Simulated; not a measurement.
TaSe2: space group P6_3/mmc (No. 194), a = 3.418 Å, b = 3.418 Å, c = 12.667 Å, α = 90.00°, β = 90.00°, γ = 120.00°. Origin: the end point of a relaxation (final pressure about 3.4 GPa) with the program, DFT, PAW plane waves, r2scan. Forms under 0.4 % of the area are left out.

Q: Estimate the growth shape by the BFDH rule (face distance proportional to 1/d, absences counted).

A: The forms computed, by share of the surface:

| form | faces | d (Å) | share of area (%) |
| --- | --- | --- | --- |
| {002} | 2 | 6.333 | 48.9 |
| {100} | 6 | 2.960 | 25.6 |
| {101} | 12 | 2.883 | 25.5 |

The crystal is plate-like. Widths along a, b and c stand as 1.00 : 1.00 : 0.40.

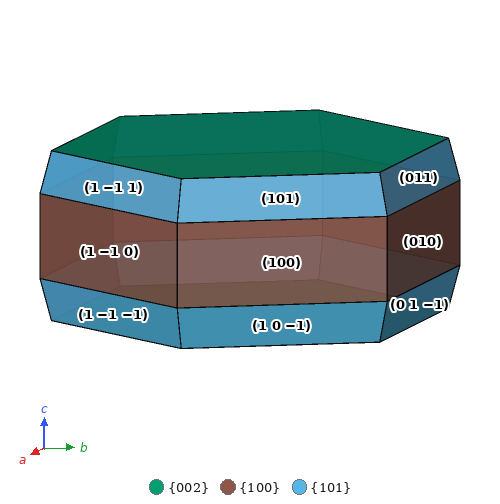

The computed shape, faces indexed. The rule is geometric and ignores bonding and growth conditions.

Timing: the run behind this (6 atoms in its input) needed 2.6 min of wall time on 2 threads (processor not recorded). The program was a development build.
